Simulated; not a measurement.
Consider ZrIr2.

Input file:

```
crystal:
  lattice:
    - [0.0, 3.6795, 3.6795]
    - [3.6795, 0.0, 3.6795]
    - [3.6795, 3.6795, 0.0]
  atoms:
    - { symbol: Zr, position: [0.5, 0.5, 0.5] }
    - { symbol: Zr, position: [0.75, 0.75, 0.75] }
    - { symbol: Ir, position: [0.125, 0.125, 0.125] }
    - { symbol: Ir, position: [0.625, 0.125, 0.125] }
    - { symbol: Ir, position: [0.125, 0.125, 0.625] }
    - { symbol: Ir, position: [0.125, 0.625, 0.125] }
basis:
  ecutwfc: 420
kpoints:
  mp_grid: { grid: [8, 8, 8] }
hamiltonian:
  xc: pbesol
scf:
  occupations: { method: gaussian, width: 0.1 }
output:
  forces: true
  stress: true
  eigenvalues: true
  write_density: true
  write_potential: true
  elf: true
  volumetric_format: npy
relax:
  adjacent_minimum: "off"
  f_tol: 0.005
  max_steps: 80
  cell: { stress_tol: 0.05 }
```

Run with:

```sh
dft run input.yaml --threads 1 --pin off --max-ram 2560MiB --backend cpu --events-out ev --progress --plain --runs-dir out
```

Below, planes, directions and counts refer to the conventional cell (a = 7.35 Å, b = 7.35 Å, c = 7.35 Å, α = 90.00°, β = 90.00°, γ = 90.00°).

The fields are those of the run's last geometry, not of the input's.

Space group Fd-3m; computed without spin polarisation.

Theory: DFT PBEsol, scalar-relativistic, plane waves, PAW.

> Predict the valence pseudo-density and electron localisation function between the atoms.

Ir–Ir (2.60 Å): ρ at the midpoint is about 0.55 e/Å³; the ELF is about 0.35 at the midpoint.
Zr–Ir (3.05 Å): the density is about 0.25 e/Å³ at the midpoint; the ELF is about 0.30 at the midpoint.
Zr–Zr (3.18 Å): ρ is about 0.14 e/Å³ halfway; the ELF is about 0.10 at the midpoint; no localised pair shows between them.

> Does the calculation make it a metal, or give it a gap?

It has no gap at the Fermi level in this calculation.

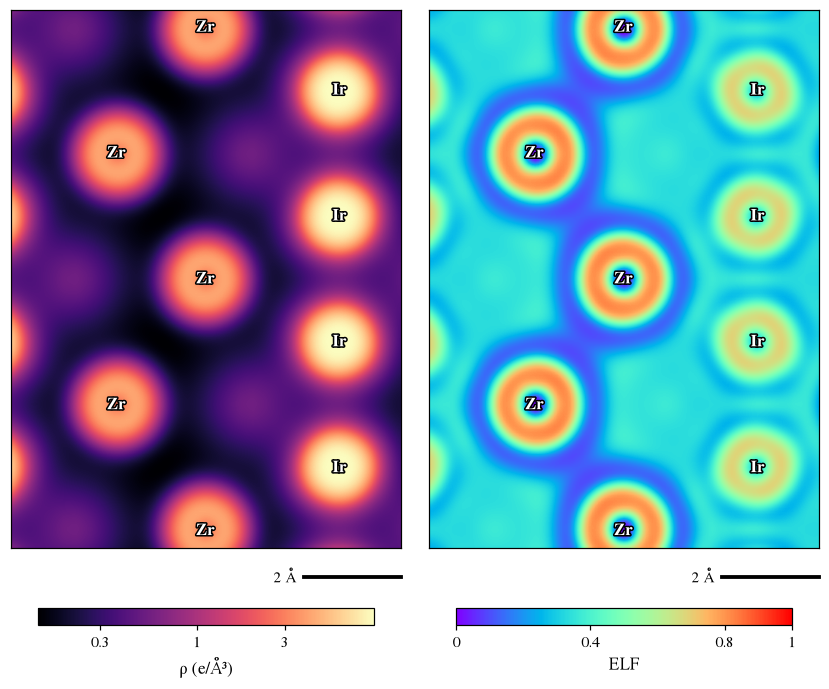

Computed valence pseudo-density and electron localisation function on the (110) plane of the conventional cell, in this order. 

Core electrons are frozen (PAW), and the valence fields are smoothed inside the atomic spheres.

Run time: the PBEsol cell relaxation behind this (6 atoms in its input) needed 41 s (wall time) on one thread of Arm Neoverse V1, with a peak memory of 0.45 GiB. The host was shared, so the time is rough. The program was a development build.
